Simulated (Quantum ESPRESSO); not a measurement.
**MoS2: band-structure run (part 1 of 3)**

The run: band-structure run of MoS2 (P6₃/mmc, 6 atoms in the cell). Method and program: Kohn-Sham DFT of a periodic cell, r2SCAN, SG15 PBE 1.2, no spin polarisation (Quantum ESPRESSO 7.5).

The structure derives from an entry of the Crystallography Open Database.

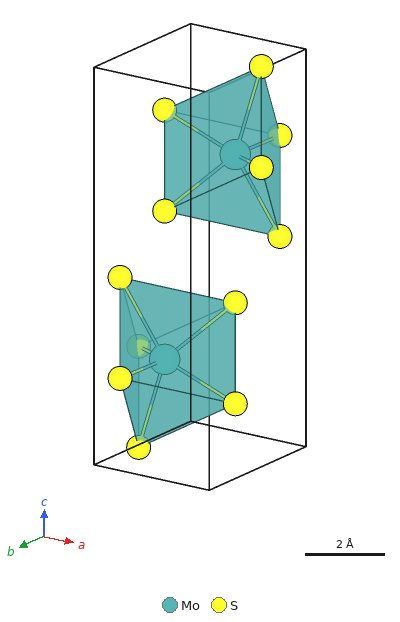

Figure 1. The input geometry (polyhedral view of the cell of the calculation, seen at an oblique angle; polyhedra are completed across the faces of the cell). An atom can appear more than once, as a periodic image.

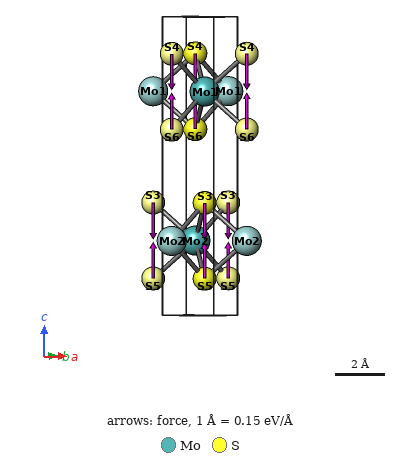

Figure 2. Forces on the atoms as pink arrows (ball-and-stick view of the cell of the calculation, seen at an oblique angle; neighbours outside the cell are drawn fainter; atoms are numbered from 1 in the order of the input); the smallest are left out. The largest act on all 4 S atoms (0.23 eV/Å). The geometry is not a stationary point of this energy.

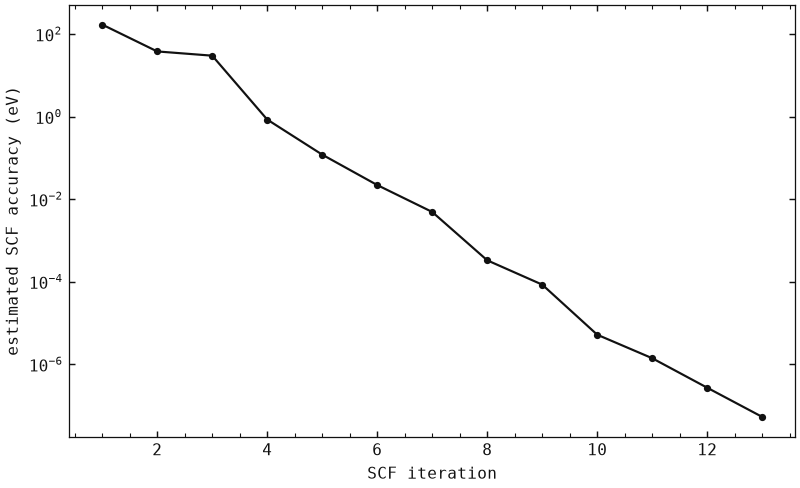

Figure 3. Convergence of the self-consistent field: estimated SCF accuracy against the iteration. The field takes 13 iterations in all.

These pictures come from the run below.

The input
```
&CONTROL
  calculation = 'scf'
  prefix = 'pwscf'
  outdir = './tmp'
  pseudo_dir = './pseudo'
  tprnfor = .true.
  tstress = .true.
  disk_io = 'low'
/
&SYSTEM
  ibrav = 0
  celldm(1) = 8
  nat = 6
  ntyp = 2
  ecutwfc = 70
  nbnd = 36
  input_dft = 'r2scan'
  occupations = 'smearing'
  smearing = 'fd'
  degauss = 0.00367493
  nosym = .true.
/
&ELECTRONS
  conv_thr = 1d-08
  electron_maxstep = 120
  mixing_beta = 0.5
/
ATOMIC_SPECIES
Mo    95.9500 Mo_ONCV_PBE-1.2.upf
S     32.0600 S_ONCV_PBE-1.2.upf
CELL_PARAMETERS alat
  0.7485677611174   0.0000000000000   0.0000000000000
 -0.3742838805587   0.6482786975834   0.0000000000000
  0.0000000000000   0.0000000000000   2.9111230949860
ATOMIC_POSITIONS crystal
Mo     0.6666666667    0.3333333333    0.7500000000
Mo     0.3333333333    0.6666666667    0.2500000000
S      0.6666666667    0.3333333333    0.3770000000
S      0.3333333333    0.6666666667    0.8770000000
S      0.6666666667    0.3333333333    0.1230000000
S      0.3333333333    0.6666666667    0.6230000000
K_POINTS automatic
8 8 2 0 0 0
```

File bands.in
```
&CONTROL
  calculation = 'bands'
  prefix = 'pwscf'
  outdir = './tmp'
  pseudo_dir = './pseudo'
  disk_io = 'low'
  verbosity = 'high'
/
&SYSTEM
  ibrav = 0
  celldm(1) = 8
  nat = 6
  ntyp = 2
  ecutwfc = 70
  nbnd = 36
  input_dft = 'r2scan'
  occupations = 'smearing'
  smearing = 'fd'
  degauss = 0.00367493
  nosym = .true.
/
&ELECTRONS
  conv_thr = 1d-08
  electron_maxstep = 120
  mixing_beta = 0.5
  diago_full_acc = .true.
  startingwfc = 'random'
/
ATOMIC_SPECIES
Mo    95.9500 Mo_ONCV_PBE-1.2.upf
S     32.0600 S_ONCV_PBE-1.2.upf
CELL_PARAMETERS alat
  0.7485677611174   0.0000000000000   0.0000000000000
 -0.3742838805587   0.6482786975834   0.0000000000000
  0.0000000000000   0.0000000000000   2.9111230949860
ATOMIC_POSITIONS crystal
Mo     0.6666666667    0.3333333333    0.7500000000
Mo     0.3333333333    0.6666666667    0.2500000000
S      0.6666666667    0.3333333333    0.3770000000
S      0.3333333333    0.6666666667    0.8770000000
S      0.6666666667    0.3333333333    0.1230000000
S      0.3333333333    0.6666666667    0.6230000000
K_POINTS crystal
60
 0.0000000000  0.0000000000  0.0000000000 1
 0.0555555556  0.0000000000  0.0000000000 1
 0.1111111111  0.0000000000  0.0000000000 1
 0.1666666667  0.0000000000  0.0000000000 1
 0.2222222222  0.0000000000  0.0000000000 1
 0.2777777778  0.0000000000  0.0000000000 1
 0.3333333333  0.0000000000  0.0000000000 1
 0.3888888889  0.0000000000  0.0000000000 1
 0.4444444444  0.0000000000  0.0000000000 1
 0.5000000000  0.0000000000  0.0000000000 1
 0.4666666667  0.0666666667  0.0000000000 1
 0.4333333333  0.1333333333  0.0000000000 1
 0.4000000000  0.2000000000  0.0000000000 1
 0.3666666667  0.2666666667  0.0000000000 1
 0.3333333333  0.3333333333  0.0000000000 1
 0.3030303030  0.3030303030  0.0000000000 1
 0.2727272727  0.2727272727  0.0000000000 1
 0.2424242424  0.2424242424  0.0000000000 1
 0.2121212121  0.2121212121  0.0000000000 1
 0.1818181818  0.1818181818  0.0000000000 1
 0.1515151515  0.1515151515  0.0000000000 1
 0.1212121212  0.1212121212  0.0000000000 1
 0.0909090909  0.0909090909  0.0000000000 1
 0.0606060606  0.0606060606  0.0000000000 1
 0.0303030303  0.0303030303  0.0000000000 1
 0.0000000000  0.0000000000  0.0000000000 1
 0.0000000000  0.0000000000  0.5000000000 1
 0.0500000000  0.0000000000  0.5000000000 1
 0.1000000000  0.0000000000  0.5000000000 1
 0.1500000000  0.0000000000  0.5000000000 1
 0.2000000000  0.0000000000  0.5000000000 1
 0.2500000000  0.0000000000  0.5000000000 1
 0.3000000000  0.0000000000  0.5000000000 1
 0.3500000000  0.0000000000  0.5000000000 1
 0.4000000000  0.0000000000  0.5000000000 1
 0.4500000000  0.0000000000  0.5000000000 1
 0.5000000000  0.0000000000  0.5000000000 1
 0.4666666667  0.0666666667  0.5000000000 1
 0.4333333333  0.1333333333  0.5000000000 1
 0.4000000000  0.2000000000  0.5000000000 1
 0.3666666667  0.2666666667  0.5000000000 1
 0.3333333333  0.3333333333  0.5000000000 1
 0.3076923077  0.3076923077  0.5000000000 1
 0.2820512821  0.2820512821  0.5000000000 1
 0.2564102564  0.2564102564  0.5000000000 1
 0.2307692308  0.2307692308  0.5000000000 1
 0.2051282051  0.2051282051  0.5000000000 1
 0.1794871795  0.1794871795  0.5000000000 1
 0.1538461538  0.1538461538  0.5000000000 1
 0.1282051282  0.1282051282  0.5000000000 1
 0.1025641026  0.1025641026  0.5000000000 1
 0.0769230769  0.0769230769  0.5000000000 1
 0.0512820513  0.0512820513  0.5000000000 1
 0.0256410256  0.0256410256  0.5000000000 1
 0.0000000000  0.0000000000  0.5000000000 1
 0.5000000000  0.0000000000  0.5000000000 1
 0.5000000000  0.0000000000  0.2500000000 1
 0.5000000000  0.0000000000  0.0000000000 1
 0.3333333333  0.3333333333  0.0000000000 1
 0.3333333333  0.3333333333  0.5000000000 1
```

Launched with:
```bash
OMP_NUM_THREADS=1 mpirun -n 2 pw.x -nk 2 -in pw.in > pw.out
OMP_NUM_THREADS=1 mpirun -n 2 pw.x -nk 2 -in bands.in > bands.out
```

Output
```
This program is part of the open-source Quantum ESPRESSO suite
     for quantum simulation of materials; please cite
         "P. Giannozzi et al., J. Phys.:Condens. Matter 21 395502 (2009);
         "P. Giannozzi et al., J. Phys.:Condens. Matter 29 465901 (2017);
         "P. Giannozzi et al., J. Chem. Phys. 152 154105 (2020);
          URL
     in publications or presentations arising from this work. More details at

     IMPORTANT: XC functional enforced from input :
     Exchange-correlation= R2SCAN
                           (   0   0   0   0   0 497 498)
     Any further DFT definition will be discarded
     Please, verify this is what you really want

     K-points division:     npool     =       2
     Subspace diagonalization in iterative solution of the eigenvalue problem:
     a serial algorithm will be used

     G-vector sticks info
     --------------------
     sticks:   dense  smooth     PW     G-vecs:    dense   smooth      PW
     Sum         685     685    211                57065    57065   10119

     Using Slab Decomposition

     bravais-lattice index     =            0
     lattice parameter (alat)  =       8.0000  a.u.
     unit-cell volume          =     723.3082 (a.u.)^3
     number of atoms/cell      =            6
     number of atomic types    =            2
     number of electrons       =        52.00
     number of Kohn-Sham states=           36
     kinetic-energy cutoff     =      70.0000  Ry
     charge density cutoff     =     280.0000  Ry
     scf convergence threshold =      1.0E-08
     mixing beta               =       0.5000
     number of iterations used =            8  plain     mixing
     Exchange-correlation= R2SCAN
                           (   0   0   0   0   0 497 498)

     celldm(1)=   8.000000  celldm(2)=   0.000000  celldm(3)=   0.000000
     celldm(4)=   0.000000  celldm(5)=   0.000000  celldm(6)=   0.000000

     crystal axes: (cart. coord. in units of alat)
               a(1) = (   0.748568   0.000000   0.000000 )
               a(2) = (  -0.374284   0.648279   0.000000 )
               a(3) = (   0.000000   0.000000   2.911123 )

     reciprocal axes: (cart. coord. in units 2 pi/alat)
               b(1) = (  1.335884  0.771273 -0.000000 )
               b(2) = (  0.000000  1.542546  0.000000 )
               b(3) = (  0.000000 -0.000000  0.343510 )

     PseudoPot. # 1 for Mo read from file:
     Mo_ONCV_PBE-1.2.upf
     Pseudo is Norm-conserving, Zval = 14.0
     Generated using ONCVPSP code by D. R. Hamann
     Using radial grid of  602 points,  6 beta functions with:
                l(1) =   0
                l(2) =   0
                l(3) =   1
                l(4) =   1
                l(5) =   2
                l(6) =   2

     PseudoPot. # 2 for S  read from file:
     S_ONCV_PBE-1.2.upf
     Pseudo is Norm-conserving, Zval =  6.0
     Generated using ONCVPSP code by D. R. Hamann
     Using radial grid of  602 points,  4 beta functions with:
                l(1) =   0
                l(2) =   0
                l(3) =   1
                l(4) =   1

     atomic species   valence    mass     pseudopotential
     Mo               14.00    95.95000     Mo( 1.00)
     S                 6.00    32.06000     S ( 1.00)

     No symmetry found

   Cartesian axes

     site n.     atom                  positions (alat units)
         1        Mo     tau(   1) = (   0.3742839   0.2160929   2.1833423  )
         2        Mo     tau(   2) = (  -0.0000000   0.4321858   0.7277808  )
         3        S      tau(   3) = (   0.3742839   0.2160929   1.0974934  )
         4        S      tau(   4) = (  -0.0000000   0.4321858   2.5530550  )
         5        S      tau(   5) = (   0.3742839   0.2160929   0.3580681  )
         6        S      tau(   6) = (  -0.0000000   0.4321858   1.8136297  )

     number of k points=    68  Fermi-Dirac smearing, width (Ry)=  0.0037
                       cart. coord. in units 2pi/alat
        k(    1) = (   0.0000000   0.0000000   0.0000000), wk =   0.0156250
        k(    2) = (   0.0000000   0.0000000  -0.1717550), wk =   0.0156250
        k(    3) = (   0.0000000   0.1928183   0.0000000), wk =   0.0312500
        k(    4) = (   0.0000000   0.1928183  -0.1717550), wk =   0.0312500
        k(    5) = (   0.0000000   0.3856366   0.0000000), wk =   0.0312500
        k(    6) = (   0.0000000   0.3856366  -0.1717550), wk =   0.0312500
        k(    7) = (   0.0000000   0.5784549   0.0000000), wk =   0.0312500
        k(    8) = (   0.0000000   0.5784549  -0.1717550), wk =   0.0312500
        k(    9) = (   0.0000000  -0.7712732   0.0000000), wk =   0.0156250
        k(   10) = (   0.0000000  -0.7712732  -0.1717550), wk =   0.0156250
        k(   11) = (   0.1669856   0.0964092   0.0000000), wk =   0.0312500
        k(   12) = (   0.1669856   0.0964092  -0.1717550), wk =   0.0312500
        k(   13) = (   0.1669856   0.2892275   0.0000000), wk =   0.0312500
        k(   14) = (   0.1669856   0.2892275  -0.1717550), wk =   0.0312500
        k(   15) = (   0.1669856   0.4820458   0.0000000), wk =   0.0312500
        k(   16) = (   0.1669856   0.4820458  -0.1717550), wk =   0.0312500
        k(   17) = (   0.1669856   0.6748641   0.0000000), wk =   0.0312500
        k(   18) = (   0.1669856   0.6748641  -0.1717550), wk =   0.0312500
        k(   19) = (   0.1669856  -0.6748641   0.0000000), wk =   0.0312500
        k(   20) = (   0.1669856  -0.6748641  -0.1717550), wk =   0.0312500
        k(   21) = (   0.1669856  -0.4820458   0.0000000), wk =   0.0312500
        k(   22) = (   0.1669856  -0.4820458  -0.1717550), wk =   0.0312500
        k(   23) = (   0.1669856  -0.2892275   0.0000000), wk =   0.0312500
        k(   24) = (   0.1669856  -0.2892275  -0.1717550), wk =   0.0312500
        k(   25) = (   0.1669856  -0.0964092   0.0000000), wk =   0.0312500
        k(   26) = (   0.1669856  -0.0964092  -0.1717550), wk =   0.0312500
        k(   27) = (   0.3339711   0.1928183   0.0000000), wk =   0.0312500
        k(   28) = (   0.3339711   0.1928183  -0.1717550), wk =   0.0312500
        k(   29) = (   0.3339711   0.3856366   0.0000000), wk =   0.0312500
        k(   30) = (   0.3339711   0.3856366  -0.1717550), wk =   0.0312500
        k(   31) = (   0.3339711   0.5784549   0.0000000), wk =   0.0312500
        k(   32) = (   0.3339711   0.5784549  -0.1717550), wk =   0.0312500
        k(   33) = (   0.3339711   0.7712732   0.0000000), wk =   0.0312500
        k(   34) = (   0.3339711   0.7712732  -0.1717550), wk =   0.0312500
        k(   35) = (   0.3339711  -0.5784549   0.0000000), wk =   0.0312500
        k(   36) = (   0.3339711  -0.5784549  -0.1717550), wk =   0.0312500
        k(   37) = (   0.3339711  -0.3856366   0.0000000), wk =   0.0312500
        k(   38) = (   0.3339711  -0.3856366  -0.1717550), wk =   0.0312500
        k(   39) = (   0.3339711  -0.1928183   0.0000000), wk =   0.0312500
        k(   40) = (   0.3339711  -0.1928183  -0.1717550), wk =   0.0312500
        k(   41) = (   0.3339711   0.0000000   0.0000000), wk =   0.0312500
        k(   42) = (   0.3339711   0.0000000  -0.1717550), wk =   0.0312500
        k(   43) = (   0.5009567   0.2892275   0.0000000), wk =   0.0312500
        k(   44) = (   0.5009567   0.2892275  -0.1717550), wk =   0.0312500
        k(   45) = (   0.5009567   0.4820458   0.0000000), wk =   0.0312500
        k(   46) = (   0.5009567   0.4820458  -0.1717550), wk =   0.0312500
        k(   47) = (   0.5009567   0.6748641   0.0000000), wk =   0.0312500
        k(   48) = (   0.5009567   0.6748641  -0.1717550), wk =   0.0312500
        k(   49) = (   0.5009567   0.8676824   0.0000000), wk =   0.0312500
        k(   50) = (   0.5009567   0.8676824  -0.1717550), wk =   0.0312500
        k(   51) = (   0.5009567  -0.4820458   0.0000000), wk =   0.0312500
        k(   52) = (   0.5009567  -0.4820458  -0.1717550), wk =   0.0312500
        k(   53) = (   0.5009567  -0.2892275   0.0000000), wk =   0.0312500
        k(   54) = (   0.5009567  -0.2892275  -0.1717550), wk =   0.0312500
        k(   55) = (   0.5009567  -0.0964092   0.0000000), wk =   0.0312500
        k(   56) = (   0.5009567  -0.0964092  -0.1717550), wk =   0.0312500
        k(   57) = (   0.5009567   0.0964092   0.0000000), wk =   0.0312500
        k(   58) = (   0.5009567   0.0964092  -0.1717550), wk =   0.0312500
        k(   59) = (  -0.6679422  -0.3856366   0.0000000), wk =   0.0156250
        k(   60) = (  -0.6679422  -0.3856366  -0.1717550), wk =   0.0156250
        k(   61) = (  -0.6679422  -0.1928183   0.0000000), wk =   0.0312500
        k(   62) = (  -0.6679422  -0.1928183  -0.1717550), wk =   0.0312500
        k(   63) = (  -0.6679422   0.0000000   0.0000000), wk =   0.0312500
        k(   64) = (  -0.6679422   0.0000000  -0.1717550), wk =   0.0312500
        k(   65) = (  -0.6679422   0.1928183   0.0000000), wk =   0.0312500
        k(   66) = (  -0.6679422   0.1928183  -0.1717550), wk =   0.0312500
        k(   67) = (  -0.6679422  -1.1569098   0.0000000), wk =   0.0156250
        k(   68) = (  -0.6679422  -1.1569098  -0.1717550), wk =   0.0156250

     Dense  grid:    57065 G-vectors     FFT dimensions: (  32,  32, 125)

     WARNING: libxc functional with ID  497 depends
      on external parameters: check the user_guide of
      QE if you need to modify them or to check their
      default values.

     WARNING: libxc functional with ID  498 depends
      on external parameters: check the user_guide of
      QE if you need to modify them or to check their
      default values.

     Initial potential from superposition of free atoms

     starting charge      51.7773, renormalised to      52.0000
     Starting wfcs are random

     Self-consistent Calculation

     iteration #  1     ecut=    70.00 Ry     beta= 0.50
     Davidson diagonalization with overlap
     ethr =  1.00E-02,  avg # of iterations = 10.3

     total energy              =    -356.39540801 Ry
     estimated scf accuracy    <      12.46645314 Ry

     iteration #  2     ecut=    70.00 Ry     beta= 0.50
     Davidson diagonalization with overlap
     ethr =  1.00E-02,  avg # of iterations =  1.0

     total energy              =    -356.48198136 Ry
     estimated scf accuracy    <       2.78199977 Ry

     iteration #  3     ecut=    70.00 Ry     beta= 0.50
     Davidson diagonalization with overlap
     ethr =  5.35E-03,  avg # of iterations =  1.0

     total energy              =    -356.32964386 Ry
     estimated scf accuracy    <       2.17841260 Ry

     iteration #  4     ecut=    70.00 Ry     beta= 0.50
     Davidson diagonalization with overlap
     ethr =  4.19E-03,  avg # of iterations =  1.2
```

Time and hardware: the r2SCAN band structure behind this (6 atoms in its input) took 9.7 min (wall time) on 2 MPI ranks of Intel Xeon Platinum 8488C (Sapphire Rapids). The host was shared with other jobs.
